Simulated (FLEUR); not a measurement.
System: AlNi (space group Pm-3m).

How it was computed, with FLEUR MaX-R8.1 (later development tree): all-electron LAPW DFT, collinear spins; energies at scaled volumes of the given cell, shape and fractions fixed, counted from the fit's minimum, third-order Birch-Murnaghan fit. All runs: collinear spin.

- k mesh: 9×9×9
- occupations: Fermi–Dirac
- smearing width: 0.05 eV
- potentials: all electron

Describe the result: the energy against volume, with one curve for each functional. The cases: RPBE; SCAN; PBE.

The fitted equilibrium volumes, smallest first, are SCAN 11.570, PBE 12.099, RPBE 12.392 Å³/atom. The fitted bulk moduli, smallest first, are RPBE 149.8, PBE 159.6, SCAN 184.8 GPa.

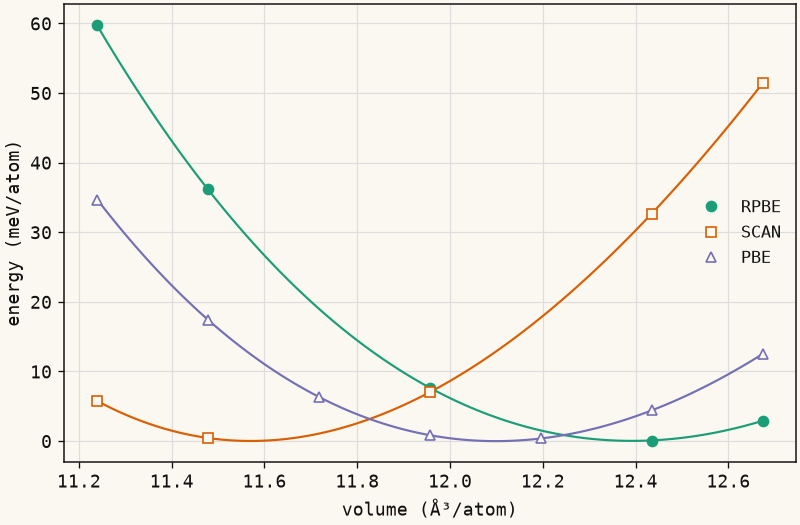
